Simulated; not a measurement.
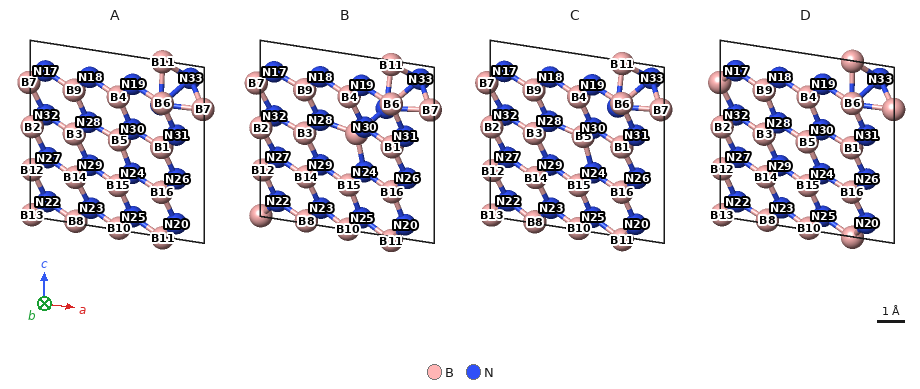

4 geometries from one relaxation of a defect cell of composition B16N17 (cell charge −2), in shuffled order. Style: ball-and-stick. Shown: the cell of the calculation (origin shifted), along the b axis.

Case: N interstitial, charge -2, atoms relaxed at the host's cell.

Theory: DFT PBE+D3(BJ), scalar-relativistic, plane waves, PAW. Set-up: plane-wave cutoff 420 eV; k-point mesh 2 × 2 × 2; occupations gaussian; smearing width 0.01 eV; mesh shifted by (0.5, 0.5, 0.5); collinear spin; atoms relaxed in a fixed cell; force threshold 0.025 eV/Å; at most 45 steps.

Q: Put them in the order of the run, from the start to the converged end.

A: D, A, C, B. They are steps 0, 1, 3, 8, at +1.862 eV per cell of the calculation, +1.150 eV per cell of the calculation, +0.226 eV per cell of the calculation relative to the last. The atom that moves furthest is a B atom (0.55 Å along [1 1 1]). Largest moves by element: B 0.55 Å, N 0.32 Å. The lattice vectors keep their values. Among the contacts that change: B–N 2.544 → 1.680 Å, N–N 1.608 → 1.934 Å, B–N 1.547 → 1.650 Å, B–N 1.451 → 1.522 Å. New near contacts form: B–N (2.54 → 1.68 Å). Bond angles that change, for instance: N–B–N 60.4° → 73.4°, N–B–N 61.2° → 73.4°, B–N–B 97.6° → 85.8°. After 7 accepted moves (8 points after the start) the energy has fallen by 1.862 eV per cell of the calculation. Largest force component: 3.7 eV/Å at the start, 0.015 eV/Å at the end. 1 step only repeated the SCF at the same geometry.

Limits of the set-up: the periodic images lie only 6.7 Å apart, so the values are limited by the cell's size; the cell is charged, on a uniform background, and energies carry no finite-size correction.

Cost: the PBE+D3(BJ) relaxation behind this (33 atoms in its input) took 98 s on 4 threads of Arm Neoverse V2, with a peak memory of 0.91 GiB. Launch command: `dft run input.yaml --threads 4 --pin off --max-ram 10240MiB --backend cpu --events-out ev --progress --plain --runs-dir out`. The machine was shared with other jobs. The program was a development build.
